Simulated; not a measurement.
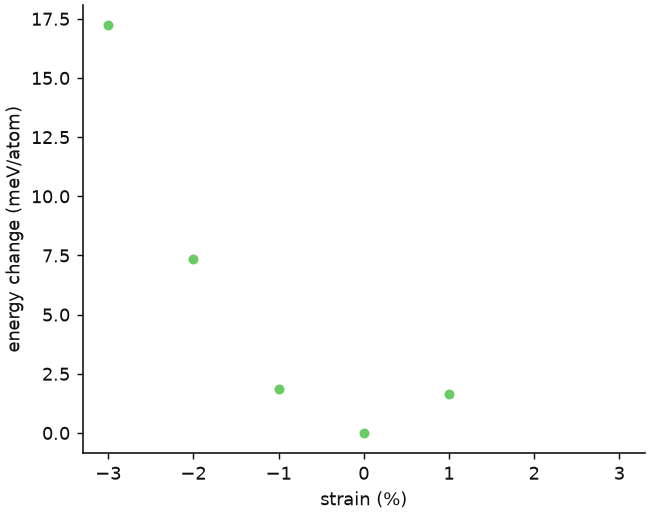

Plotted: energy change against strain for ZnPt, space group P4/mmm (No. 123).

Cell as given: a = 2.877 Å, b = 2.877 Å, c = 3.525 Å, α = 90.00°, β = 90.00°, γ = 90.00°; 2 atoms.

Method: energy, stress and cell of a relaxed crystal along a series of strains, atoms and what the cell freedom names relaxed within the symmetry; plane waves with PAW datasets, Γ-centred k mesh; energies extrapolated to zero smearing. Level: PBE, no spin polarisation.

```json
{"setting": "wave cutoff", "value": "420 eV"}
{"setting": "k mesh", "value": "14×14×12"}
{"setting": "occupations", "value": "Gaussian"}
{"setting": "smearing width", "value": "0.1 eV"}
{"setting": "strain kind", "value": "biaxial in the ab plane"}
{"setting": "cell freedom", "value": "length and tilt of c free"}
```

The points at strain 2 % and 3 % are left out of the plot. What values does the calculation give there?

```csv
strain (%),energy change (meV/atom)
2,6.28
3,13.44
```

Wall times with 2 atoms in the input: PBE single point, 6.2 s; PBE cell relaxation (6 runs), 22 to 31 s each. They ran on one thread (processor not recorded). Each time covers all that its run computed. The program was a development build.
